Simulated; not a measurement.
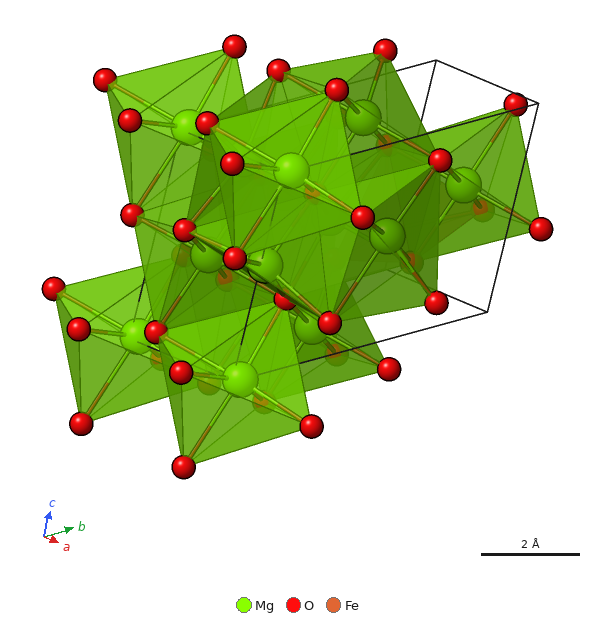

Fig. 1: The starting structure (polyhedral view of the cell of the calculation, seen slightly off an axis; polyhedra are completed across the faces of the cell). An atom can appear more than once, as a periodic image.

## Nudged elastic band of Mg$_{8}$FeO$_{8}$ (part 1 of 3)

The run: nudged elastic band of Mg$_{8}$FeO$_{8}$ (defect cell, 17 atoms in the cell). Method and program: DFT PBE, scalar-relativistic, plane waves, PAW, PAW set soft_1, spin-polarised.

The structure derives from an entry of the Crystallography Open Database. The run did not end well. One setting was made poor on purpose. It belongs to a series of runs on one base structure; here: an input spoilt on purpose.

Log
```
Warning: neb: disabling space-group detection — the band's intermediate images generally break the endpoint symmetry, so no spatial operation reduces the k-mesh or symmetrises the density, except that a semilocal band can use its path's symmetry ahead of convergence; time reversal is kept, so that k and −k are solved as one point where they differ and the mesh holds both, and exact exchange and, on two spinor components, a DFT+U term hold to it where the run has them: on two components no moment then forms, and a state that bears one, which a typed moment (crystal.atoms[].spin; refused beside efield: under a hybrid functional) reaches, can lie lower, under hf by electronvolts; crystal.symmetry.detect: false (a key that needs symmetry detection or time reversal refuses this as the deck is read) with time_reversal: false beside it drops time reversal too
Warning: basis.ecutwfc = 90 eV is below the records' recommended 420 eV, and the density's cutoff is lower with it unless basis.ecutrho_ratio is high enough to keep the records' density cutoff: compare with a run at a higher cutoff
Engine: dft, aarch64-unknown-linux-gnu
Pseudopotentials: kind: paw
Pseudopotential: Mg, paw, valence charge 10, recommended cutoff 420 eV (normal), [file]
Pseudopotential: O, paw, valence charge 6, recommended cutoff 420 eV (normal), [file]
Pseudopotential: Fe, paw, valence charge 16, recommended cutoff 420 eV (normal), [file]
Functional definition: PBE
  parameter kappa = 0.804
  parameter beta = 0.06672455060314922
  exchange = pbe_x(kappa = kappa, mu = beta*pi^2/3)
  correlation = pbe_c(beta = beta)
parallel-image band execution: 2 concurrent image workers
NEB image 0
Crystal: 17 atoms, lattice volume = 119.828 Å³
Basis set: ecut = 90 eV, 259 PW (Γ), exchange–correlation on 36×36×36 points (8 copies of the dense FFT grid, shifted against one another)
Bands: 90, of which v1, the nominal top of the filled ones, is band 72 counted from 1 (71 counted from 0)
Symmetry: 1 space group operations
k-points: 8
Non-local potential: Mg, projectors of the file, l = 0: 3, l = 1: 2, l = 2: 1
Non-local potential: O, projectors of the file, l = 0: 2, l = 1: 2, l = 2: 1
Non-local potential: Fe, projectors of the file, l = 0: 3, l = 1: 2, l = 2: 3, l = 3: 1
PAW form: soft (Blöchl's): semilocal exchange-correlation on the pseudo side does not see the compensation charge
PAW one-centre angular grid: Mg, 110 points (default); XC on 64 Gauss nodes
PAW one-centre angular grid: O, 110 points (default); XC on 64 Gauss nodes
PAW one-centre angular grid: Fe, 590 points (default); XC on 64 Gauss nodes
Initial density: superposition of atomic densities (chi_scale 0.1, normalization cell, long waves kept (reshape's long-wave potential 0.06 eV rms))
Starting moments: Σ|m| = 1.5 μB on 2 of 17 sites
Initial wavefunctions: pseudopotential atomic-orbital guess
Functional: x = pbe(κ = 0.804, μ = 0.2195149727645171), c = pbe(β = 0.06672455060314922)
SCF iter   1: F=—  HF=-22644.967655 eV  |F-HF|=—  |Δ(HF+E_count)|=         —  Δρ=6.49e-1 (↑6.49e-1 ↓6.05e-1)  dr2=8.81e2  dr2_m=2.52e0  M=0.001 μB ∫|m|=0.212 μB  β_m=0.30  ethr=3.10e-3  ⟨swp⟩=1.0  Hψ=3674  notcnv=0
preconditioner: auto → Resta (q_TF=auto, 2.813 Å⁻¹)  ε∞=3.6  [insulator: Δε(μ)=0.231 eV  Ē_g=23.037 eV  σ=0.020 eV  W_gap=0.99  n_scr=58 (ndim 8)  ℏωp=37.2 eV  f_vac=0.028  D(μ)=0.09/eV (n_scr^D=0)  ε∞_Penn≈3.6]
spin=Collinear: Resta preconditioning applied to the charge; magnetization (m = ρ↑ − ρ↓) channel mixes plain (no charge-response kernel on spin).
SCF iter   2: F=—  HF=-22249.136064 eV  |F-HF|=—  |Δ(HF+E_count)|=    3.96e2  Δρ=4.62e-1 (↑4.62e-1 ↓4.33e-1)  dr2=4.36e2  dr2_m=1.16e0  M=0.250 μB ∫|m|=0.282 μB  β_m=0.30  ethr=3.10e-3  ⟨swp⟩=3.0  Hψ=3136  notcnv=0  defer=167
preconditioner: auto → Kerker (q_TF=auto, 2.813 Å⁻¹)  [metal: Δε(μ)=0.032 eV  Ē_g=22.983 eV  σ=0.020 eV  W_gap=0.34  n_scr=58 (ndim 8)  ℏωp=34.9 eV  f_vac=0.013  D(μ)=6.93/eV (n_scr^D=64)]
spin=Collinear: Kerker preconditioning applied to the charge; magnetization (m = ρ↑ − ρ↓) channel mixes plain (no charge-response kernel on spin).
SCF iter   3: F=—  HF=-21853.075732 eV  |F-HF|=—  |Δ(HF+E_count)|=    3.96e2  Δρ=7.47e-2 (↑7.43e-2 ↓7.47e-2)  dr2=2.85e1  dr2_m=4.20e-1  M=0.169 μB ∫|m|=0.178 μB  β_m=0.30  ethr=3.10e-3  ⟨swp⟩=4.5  Hψ=3566  notcnv=0  defer=165
SCF iter   4: F=—  HF=-21848.130566 eV  |F-HF|=—  |Δ(HF+E_count)|=    4.95e0  Δρ=4.22e-2 (↑2.86e-2 ↓4.22e-2)  dr2=1.18e1  dr2_m=1.87e-1  M=0.248 μB ∫|m|=0.251 μB  β_m=0.30  ethr=3.10e-3  ⟨swp⟩=2.2  Hψ=2831  notcnv=0  defer=171
SCF iter   5: F=—  HF=-21844.451452 eV  |F-HF|=—  |Δ(HF+E_count)|=    3.68e0  Δρ=1.70e-2 (↑1.18e-2 ↓1.70e-2)  dr2=9.23e-1  dr2_m=9.99e-2  M=0.009 μB ∫|m|=0.032 μB  β_m=0.30  ethr=3.10e-3  ⟨swp⟩=3.5  Hψ=2191  notcnv=0  defer=171
SCF iter   6: F=—  HF=-21844.236683 eV  |F-HF|=—  |Δ(HF+E_count)|=   2.15e-1  Δρ=1.31e-2 (↑1.31e-2 ↓1.13e-2)  dr2=5.39e-1  dr2_m=2.79e-2  M=0.483 μB ∫|m|=0.489 μB  β_m=0.30  ethr=6.41e-4  ⟨swp⟩=2.5  Hψ=2047  notcnv=0  defer=186
SCF iter   7: F=—  HF=-21844.995390 eV  |F-HF|=—  |Δ(HF+E_count)|=   7.59e-1  Δρ=5.82e-3 (↑5.82e-3 ↓5.35e-3)  dr2=1.38e-1  dr2_m=1.50e-2  M=0.589 μB ∫|m|=0.597 μB  β_m=0.30  ethr=3.74e-4  ⟨swp⟩=2.0  Hψ=2380  notcnv=0  defer=186
SCF iter   8: F=—  HF=-21844.898569 eV  |F-HF|=—  |Δ(HF+E_count)|=   9.68e-2  Δρ=4.11e-3 (↑4.11e-3 ↓3.31e-3)  dr2=3.45e-2  dr2_m=7.90e-3  M=0.608 μB ∫|m|=0.617 μB  β_m=1.00  ethr=9.57e-5  ⟨swp⟩=2.9  Hψ=1894  notcnv=0  defer=178
SCF iter   9: F=—  HF=-21844.954051 eV  |F-HF|=—  |Δ(HF+E_count)|=   5.55e-2  Δρ=1.70e-3 (↑1.70e-3 ↓1.28e-3)  dr2=5.57e-3  dr2_m=1.49e-3  M=0.728 μB ∫|m|=0.741 μB  β_m=1.00  ethr=2.40e-5  ⟨swp⟩=2.2  Hψ=2570  notcnv=0  defer=178
SCF iter  10: F=—  HF=-21844.957873 eV  |F-HF|=—  |Δ(HF+E_count)|=   3.82e-3  Δρ=7.05e-4 (↑7.05e-4 ↓6.34e-4)  dr2=2.78e-3  dr2_m=3.80e-5  M=0.739 μB ∫|m|=0.755 μB  β_m=0.30  ethr=3.87e-6  ⟨swp⟩=1.9  Hψ=1788  notcnv=0  defer=178
SCF iter  11: F=—  HF=-21844.957079 eV  |F-HF|=—  |Δ(HF+E_count)|=   7.94e-4  Δρ=2.85e-4 (↑2.67e-4 ↓2.85e-4)  dr2=1.47e-4  dr2_m=3.05e-5  M=0.741 μB ∫|m|=0.756 μB  β_m=0.30  ethr=1.93e-6  ⟨swp⟩=2.8  Hψ=2381  notcnv=0  defer=178
SCF iter  12: F=—  HF=-21844.957504 eV  |F-HF|=—  |Δ(HF+E_count)|=   4.25e-4  Δρ=2.52e-4 (↑2.01e-4 ↓2.52e-4)  dr2=7.04e-5  dr2_m=2.10e-5  M=0.741 μB ∫|m|=0.758 μB  β_m=0.30  ethr=1.02e-7  ⟨swp⟩=2.0  Hψ=1773  notcnv=0  defer=178
SCF iter  13: F=—  HF=-21844.957641 eV  |F-HF|=—  |Δ(HF+E_count)|=   1.37e-4  Δρ=1.14e-4 (↑1.12e-4 ↓1.14e-4)  dr2=7.63e-6  dr2_m=1.20e-5  M=0.742 μB ∫|m|=0.758 μB  β_m=0.30  ethr=4.89e-8  ⟨swp⟩=2.0  Hψ=2419  notcnv=0  defer=178
Mixer restart at iter 13: flushing history
spin-set hold released at iteration 13 (site moments contracting): the magnetisation degrees of freedom join the quasi-Newton model from the next iteration; the mixer history was flushed
SCF iter  14: F=—  HF=-21844.957691 eV  |F-HF|=—  |Δ(HF+E_count)|=   5.02e-5  Δρ=8.68e-5 (↑8.43e-5 ↓8.68e-5)  dr2=5.10e-6  dr2_m=6.81e-6  M=0.742 μB ∫|m|=0.758 μB  β_m=0.65  ethr=5.30e-9  ⟨swp⟩=1.8  Hψ=1343  notcnv=0  defer=178
SCF iter  15: F=—  HF=-21844.957742 eV  |F-HF|=—  |Δ(HF+E_count)|=   5.10e-5  Δρ=1.44e-5 (↑1.11e-5 ↓1.44e-5)  dr2=7.00e-7  dr2_m=9.20e-8  M=0.742 μB ∫|m|=0.759 μB  β_m=0.82  ethr=3.54e-9  ⟨swp⟩=2.0  Hψ=2408  notcnv=0  defer=178
SCF iter  16: F=—  HF=-21844.994574 eV  |F-HF|=—  |Δ(HF+E_count)|=   3.68e-2  Δρ=7.73e-5 (↑7.73e-5 ↓7.64e-5)  dr2=5.41e-5  dr2_m=2.62e-8  M=0.742 μB ∫|m|=0.759 μB  β_m=0.82  ethr=4.86e-10  ⟨swp⟩=3.9  Hψ=3612  notcnv=0  defer=178
SCF iter  17: F=—  HF=-21844.994574 eV  |F-HF|=—  |Δ(HF+E_count)|=   1.62e-8  Δρ=7.72e-5 (↑7.72e-5 ↓7.63e-5)  dr2=5.40e-5  dr2_m=2.61e-8  M=0.742 μB ∫|m|=0.759 μB  β_m=0.91  ethr=4.86e-10  ⟨swp⟩=1.0  Hψ=1262  notcnv=0  defer=178
SCF iter  18: F=—  HF=-21844.994578 eV  |F-HF|=—  |Δ(HF+E_count)|=   3.23e-6  Δρ=8.58e-5 (↑8.58e-5 ↓8.53e-5)  dr2=6.57e-5  dr2_m=4.67e-8  M=0.743 μB ∫|m|=0.759 μB  β_m=0.55  ethr=4.86e-10  ⟨swp⟩=2.0  Hψ=1706  notcnv=0  defer=178
SCF iter  19: F=—  HF=-21844.994582 eV  |F-HF|=—  |Δ(HF+E_count)|=   4.15e-6  Δρ=9.47e-5 (↑9.47e-5 ↓9.36e-5)  dr2=7.94e-5  dr2_m=4.28e-8  M=0.742 μB ∫|m|=0.759 μB  β_m=0.41  ethr=4.86e-10  ⟨swp⟩=2.0  Hψ=1699  notcnv=0  defer=178
SCF iter  20: F=—  HF=-21844.994576 eV  |F-HF|=—  |Δ(HF+E_count)|=   6.13e-6  Δρ=8.16e-5 (↑8.16e-5 ↓8.11e-5)  dr2=5.92e-5  dr2_m=4.25e-8  M=0.743 μB ∫|m|=0.759 μB  β_m=0.28  ethr=4.86e-10  ⟨swp⟩=2.0  Hψ=1753  notcnv=0  defer=178
SCF iter  21: F=—  HF=-21844.994582 eV  |F-HF|=—  |Δ(HF+E_count)|=   6.88e-6  Δρ=9.59e-5 (↑9.59e-5 ↓9.53e-5)  dr2=8.20e-5  dr2_m=5.85e-8  M=0.743 μB ∫|m|=0.759 μB  β_m=0.17  ethr=4.86e-10  ⟨swp⟩=2.1  Hψ=1871  notcnv=0  defer=178
SCF iter  22: F=—  HF=-21844.994561 eV  |F-HF|=—  |Δ(HF+E_count)|=   2.15e-5  Δρ=3.50e-5 (↑3.50e-5 ↓3.49e-5)  dr2=1.08e-5  dr2_m=9.05e-9  M=0.743 μB ∫|m|=0.759 μB  β_m=0.18  ethr=4.86e-10  ⟨swp⟩=3.0  Hψ=2688  notcnv=0  defer=178
SCF iter  23: F=—  HF=-21844.994558 eV  |F-HF|=—  |Δ(HF+E_count)|=   2.62e-6  Δρ=1.58e-5 (↑1.58e-5 ↓1.57e-5)  dr2=2.08e-6  dr2_m=3.04e-9  M=0.743 μB ∫|m|=0.759 μB  β_m=0.55  ethr=4.86e-10  ⟨swp⟩=2.1  Hψ=2140  notcnv=0  defer=178
[...]
  greatest PAW one-centre occupation: 1.936 electrons in one spin orbital (limit 2), on the Mg atom at site 8 (counted from 0), in its partial waves of l = 1
NSCF: frozen V_eff on 8 k-points
NEB image 4
preconditioner: auto → Resta (q_TF=auto, 2.813 Å⁻¹)  ε∞=3.6  [insulator: Δε(μ)=0.231 eV  Ē_g=23.036 eV  σ=0.020 eV  W_gap=0.99  n_scr=58 (ndim 8)  ℏωp=37.2 eV  f_vac=0.028  D(μ)=0.08/eV (n_scr^D=0)  ε∞_Penn≈3.6]
spin=Collinear: Resta preconditioning applied to the charge; magnetization (m = ρ↑ − ρ↓) channel mixes plain (no charge-response kernel on spin).
preconditioner: auto → Kerker (q_TF=auto, 2.813 Å⁻¹)  [metal: Δε(μ)=0.038 eV  Ē_g=22.982 eV  σ=0.020 eV  W_gap=0.39  n_scr=58 (ndim 8)  ℏωp=34.9 eV  f_vac=0.012  D(μ)=6.41/eV (n_scr^D=58)]
spin=Collinear: Kerker preconditioning applied to the charge; magnetization (m = ρ↑ − ρ↓) channel mixes plain (no charge-response kernel on spin).
Mixer restart at iter 11: flushing history
spin-set hold released at iteration 11 (site moments contracting): the magnetisation degrees of freedom join the quasi-Newton model from the next iteration; the mixer history was flushed
  greatest PAW one-centre occupation: 1.936 electrons in one spin orbital (limit 2), on the Mg atom at site 0 (counted from 0), in its partial waves of l = 1
NSCF: frozen V_eff on 8 k-points
WARN: NEB end point (image 0): max|allowed force component| = 2.086e1 eV/Å (the criterion of neb.relax_end_points is 1.000e-2). That is over neb.f_tol: it is no minimum, so the barrier can be far off. Relax it first
WARN: NEB end point (image 4): max|allowed force component| = 2.088e1 eV/Å (the criterion of neb.relax_end_points is 1.000e-2). That is over neb.f_tol: it is no minimum, so the barrier can be far off. Relax it first
NEB image 1
preconditioner: auto → Kerker (q_TF=auto, 2.813 Å⁻¹)  [metal: Δε(μ)=0.012 eV  Ē_g=23.199 eV  σ=0.020 eV  W_gap=0.15  n_scr=58 (ndim 8)  ℏωp=37.1 eV  f_vac=0.021  D(μ)=7.09/eV (n_scr^D=64)]
spin=Collinear: Kerker preconditioning applied to the charge; magnetization (m = ρ↑ − ρ↓) channel mixes plain (no charge-response kernel on spin).
Mixer restart at iter 6: flushing history
spin-set hold released at iteration 6 (site moments contracting): the magnetisation degrees of freedom join the quasi-Newton model from the next iteration; the mixer history was flushed
WARN: the starting moments were not kept: the SCF closed with an absolute magnetisation of 2.1e-4 μB, where they sum to 1.5 μB in size (2 sites). That is at most 0.1 of that sum. Measured as dr2_m measures the in/out step, that magnetisation stands 4.6e-9 eV from none, at or under the dr2_threshold of 1.0e-7 eV: it is no larger than a step whose dr2_m would equal this threshold. The system may hold no moment; this SCF shows only that its start led to no more than that. To try another start: raise the starting moments (crystal.atoms[].spin, magnetization.per_species, magnetization.initial_magnetization, or on a non-collinear deck that types none of these the spinor_matrix: blocks that start its atoms; where the total moment is fixed, keep their sum and leave initial_magnetization as it is; typed ones take the place of any that the run laid by itself, positive ones on a crystal's lanthanoids without a Hubbard term where scf.initial_density.shell_occupations: [] is typed) or, if the notice of its spin-set hold's release reads "site moments contracting" or "site moments show no strong build", lengthen the hold (scf.mixing.spin_hold: { on: { confirm: 4 } }). Each may lead to a state that holds a moment. A second SCF, from the converged charge density, with the starting moments and any scf.initial_density.shell_occupations laid on it anew, would have followed, and was not run: the deck does not ask for one (magnetization.retry_lost_moments is false, the default). To let it run, set magnetization.retry_lost_moments: true and run the deck again, where that key's refused combinations let it; where memory then withholds it, that run's warning says so.
  greatest PAW one-centre occupation: 1.920 electrons in one spin orbital (limit 2), on the Mg atom at site 14 (counted from 0), in its partial waves of l = 1
```

The PBE path search behind this (17 atoms in its input) lasted 51 s of wall time on 2 threads of Arm Neoverse V1, with a peak memory of 0.37 GiB. The command was `dft run input.yaml --threads 2 --pin off --max-ram 5120MiB --backend cpu --events-out ev --progress --plain --runs-dir out`. The host was shared, so the time is rough. The program was a development build.
